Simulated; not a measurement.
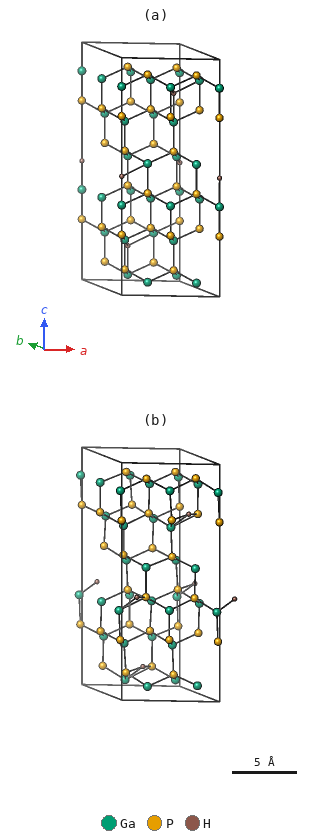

The structure of a defect cell of composition Ga8P8H before (top) and after (bottom) a relaxation, at one scale.

Style: ball-and-stick. Shown: the conventional cell (3 times the calculation's cell) (origin shifted), slightly off an axis. Lengths and directions refer to the drawn axes.

Case: H interstitial, charge +0, atoms relaxed.

Level of theory: DFT PBE, scalar-relativistic, plane waves, PAW.

Input file:
```yaml
crystal:
  lattice:
    - [0.0, 5.5051169748, -5.5051169748]
    - [5.5051169748, 5.5051169748, 0.0]
    - [5.5051169748, 0.0, -5.5051169748]
  atoms:
    - { symbol: Ga, position: [0.5, 0.5, 0.0] }
    - { symbol: Ga, position: [0.5, 0.0, 0.0] }
    - { symbol: Ga, position: [1.0, 0.5, 0.0] }
    - { symbol: Ga, position: [1.0, 0.0, 0.0] }
    - { symbol: Ga, position: [0.5, 0.5, 0.5] }
    - { symbol: Ga, position: [0.5, 0.0, 0.5] }
    - { symbol: Ga, position: [1.0, 0.5, 0.5] }
    - { symbol: Ga, position: [1.0, 0.0, 0.5] }
    - { symbol: P, position: [0.375, 0.375, 0.375] }
    - { symbol: P, position: [0.375, 0.875, 0.375] }
    - { symbol: P, position: [0.875, 0.375, 0.375] }
    - { symbol: P, position: [0.875, 0.875, 0.375] }
    - { symbol: P, position: [0.375, 0.375, 0.875] }
    - { symbol: P, position: [0.375, 0.875, 0.875] }
    - { symbol: P, position: [0.875, 0.375, 0.875] }
    - { symbol: P, position: [0.875, 0.875, 0.875] }
    - { symbol: H, position: [0.6368144425, 0.1218874721, 0.6213901368], spin: 1.0 }
basis:
  ecutwfc: 420
  xc_grid: 2
kpoints:
  mp_grid: { grid: [2, 2, 2], shift: [0.0, 0.0, 0.0] }
hamiltonian:
  xc: pbe
scf:
  occupations: { method: gaussian, width: 0.02 }
output:
  forces: true
  stress: false
  eigenvalues: true
  populations: true
  write_density: true
  write_potential: true
  elf: true
  volumetric_format: npy
magnetization:
  spin_polarized: true
relax:
  adjacent_minimum: "off"
  f_tol: 0.02
  max_steps: 60
```

Run as
```bash
dft run input.yaml --threads 4 --pin off --max-ram 8192MiB --backend cpu --events-out ev --progress --plain --runs-dir out
```

### What changed between the two?

After 29 accepted moves (30 points after the start) the energy has fallen by 0.452 eV per cell of the calculation. The largest force component goes from 0.15 to 0.0014 eV/Å. The line search rejected the trial step at point 9 of the run, counted from 0. The forces were under the threshold at step 2 (counted from 0), but the run went on from there. The largest move is that of H17, 1.86 Å along [2 −2 −1]. By element the largest moves are H 1.86 Å, Ga 0.27 Å, P 0.23 Å. The cell doesn't change. Near-neighbour distances that change, for instance: P16–H17 2.708 → 1.810 Å, P11–H17 2.705 → 1.816 Å, Ga5–H17 2.405 → 2.856 Å, Ga2–H17 2.408 → 2.853 Å. Bond angles that change, for instance: P11–Ga8–P16 109.5° → 92.7°, P11–Ga3–P16 109.5° → 120.1°, P13–Ga3–P15 109.5° → 101.7°. The program noted that the starting moments weren't kept. The run may lie on a higher electronic state than the lowest, so the end point isn't shown to be the ground-state structure. Cost: 8.8 min on 4 threads of Arm Neoverse V1 (shared host), peak memory 1.8 GiB.

Limits of the set-up: the k-point mesh may be coarse for a cell with partly filled bands; the periodic images lie only 7.8 Å apart, so the values are limited by the cell's size.
